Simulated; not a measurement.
**Bi₂Te₃: density, localisation and related maps**

```xyz
5
Lattice="-2.1368 -3.6764 -0.2070 2.3716 -3.8120 -0.3277 -0.2129 -1.7517 10.6924" Properties=species:S:1:pos:R:3 pbc="T T T"
Bi    0.1019   -4.8481    1.7077
Bi   -0.0811   -4.3914    8.4239
Te   -2.1349   -3.6808   -0.1960
Te    0.0509   -6.9914    6.5398
Te   -0.0300   -2.2449    3.6331
```

Space group P1; not relaxed (largest force 0.9 eV/Å).

The calculation used DFT PBE, scalar-relativistic, plane waves, PAW.

Core electrons are frozen (PAW), and the valence fields are smoothed inside the atomic spheres.

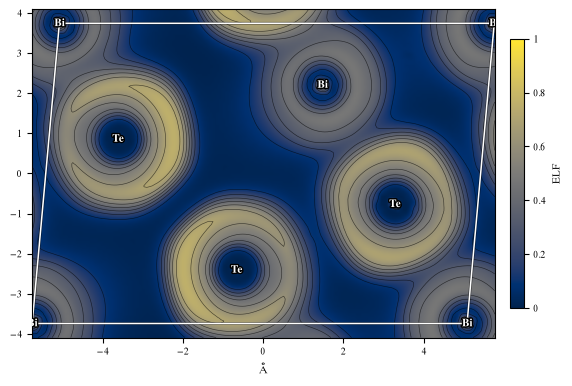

Figure 1. ELF on the (11̄0) plane of the conventional cell.

Question: Read the bonding off the picture.

Answer: Atoms in the plane: Bi and Te. Bi–Te (3.24 Å): the ELF peaks at about 0.70 in the valence shell of Te, 1.3 Å from its nucleus, and drops to about 0.35 between the two atoms. The features right at Bi lie inside the PAW spheres, where the map follows smoothed inner orbitals and isn't to be read closely.

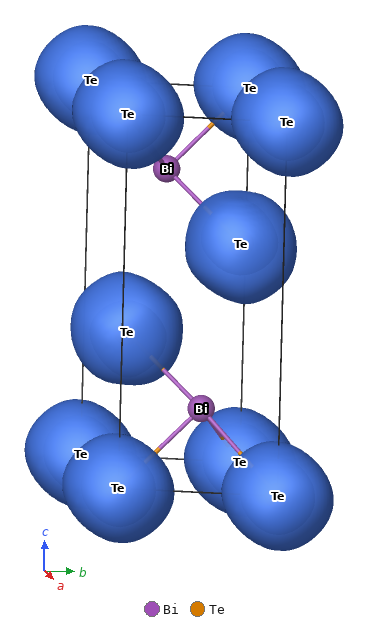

Figure 2. Isosurface of the electron localisation function at 0.55 (blue), seen slightly off an axis. Only the valence region is drawn (cores and ρ < 0.01 e/Å³ removed). Sticks mark near contacts.

Question: What do the ELF domains correspond to?

Answer: At this value the surface marks out two regions on Te in which the atom's valence shell and bonds are merged and one region wrapped around Te (its valence shell), counted in one cell of 5 atoms. Any copies at cell faces, edges or corners count once. Profiles from the grid: Bi–Te (2.98 Å): the ELF peaks at about 0.65 in the valence shell of Te, 1.3 Å from its nucleus, and drops to about 0.35 between the two atoms. Bi–Te (3.04 Å): the ELF peaks at about 0.65 in the valence shell of Te, 1.3 Å from its nucleus, and drops to about 0.35 between the two atoms.

Question: Does the calculation give a band gap?

Answer: It is gapped, with a Kohn–Sham gap of 0.29 eV on the k-point mesh, an upper bound to the gap of this method.

The PBE single point behind this (5 atoms in its input) took 66 s on 2 threads of Arm Neoverse V1, with a peak memory of 0.86 GiB. The command was `dft run input.yaml --threads 2 --pin off --max-ram 5120MiB --backend cpu --events-out ev --progress --plain --runs-dir out`. The host was shared with other jobs. The program was a development build.
